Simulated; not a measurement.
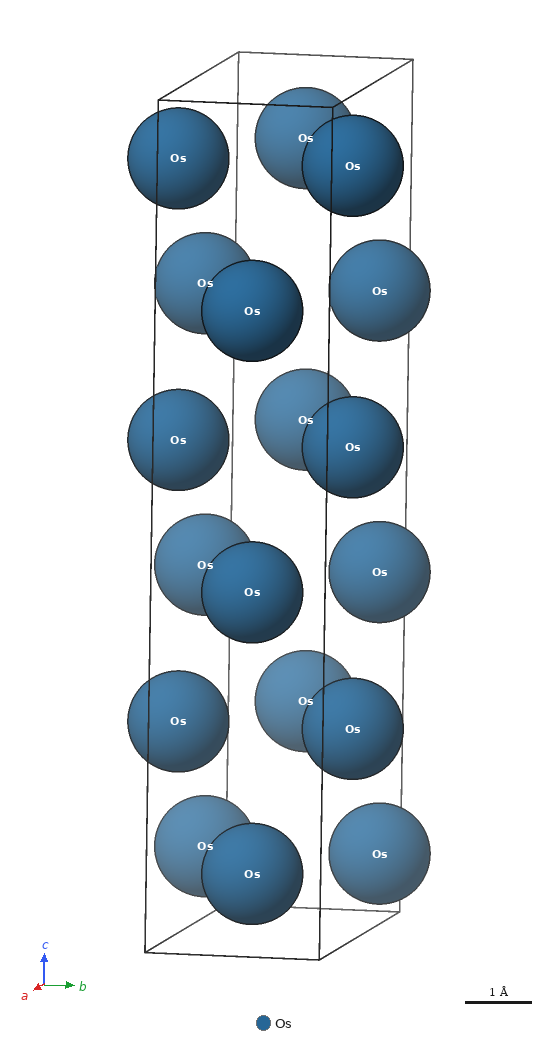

Crystal structure, spheres-only style, seen slightly off an axis. One conventional unit cell is outlined, and atoms on its boundary appear in each equivalent place.

Cell: a = 4.77 Å, b = 2.75 Å, c = 13.08 Å, α = 90.00°, β = 93.48°, γ = 90.00°.

Count the atoms in the cell.

Answer. 12 (osmium), counting shared atoms by their share.

Give the crystal system and centring.

Answer. Base-centred monoclinic.

Space group?

Answer. C2/m (No. 12), with Os on 4i, Os on 4i and Os on 4i.

Provenance: a structure as deposited in the Crystallography Open Database. The cell was then strained or its atoms displaced on purpose. A calculation with the program used it as input.

At this level of theory the cell isn't at rest (force components up to 1.9 eV/Å), so its distances can differ from those at equilibrium, the more so the softer the solid.

Cost: the PBE single point behind this (6 atoms in its input) took 1.7 min on 2 threads of Arm Neoverse V2, with a peak memory of 2.2 GiB. The host was shared with other jobs. The program was a development build.
